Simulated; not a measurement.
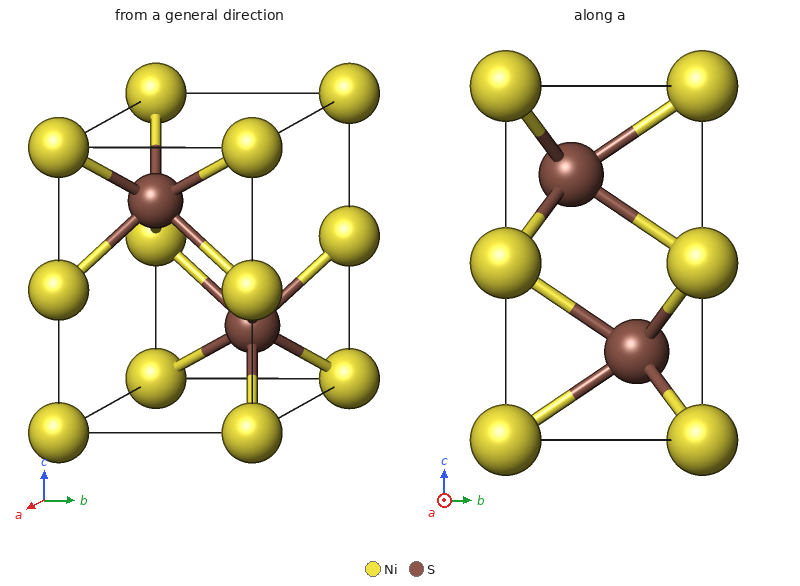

The crystal in a ball-and-stick representation, seen from a general direction and along the a axis. The conventional unit cell is drawn as a box.

Lattice parameters: a = 3.43 Å, b = 3.43 Å, c = 5.34 Å, α = 90.00°, β = 90.00°, γ = 120.00°.

A stick is drawn for Ni–S up to 2.98 Å (cut-off distances).

**What is the chemical formula?**

NiS. The cell holds 2 Ni, 2 S, counting shared atoms by their share.

**What is the Hermann-Mauguin symbol of the space group?**

P6_3/mmc (No. 194), with Ni on 2a and S on 2c.

**What is the name of this structure type?**

Nickel arsenide (NiAs) type.

**Describe the environment of the S atoms.**

Six Ni in a distorted trigonal prismatic arrangement at about 2.4 Å.

**Is the bonded network molecular, chain-like, layered or three-dimensional?**

The bonds build a three-dimensional framework.

The initial geometry was a structure as deposited in the Crystallography Open Database. Earlier steps of the study, as a rule a relaxation of our own, may have changed the cell and positions, so they can lie some per cent off the listed ones. It went into a calculation with the program.

The PBE single point behind this (4 atoms in its input) took 9.3 s on one thread of Intel Xeon Platinum 8581C (Emerald Rapids), with a peak memory of 0.53 GiB. Command: `dft run input.yaml --threads 1 --pin off --max-ram 2560MiB --backend cpu --events-out ev --progress --plain --runs-dir out`. The host was shared with other jobs. The program was a development build.
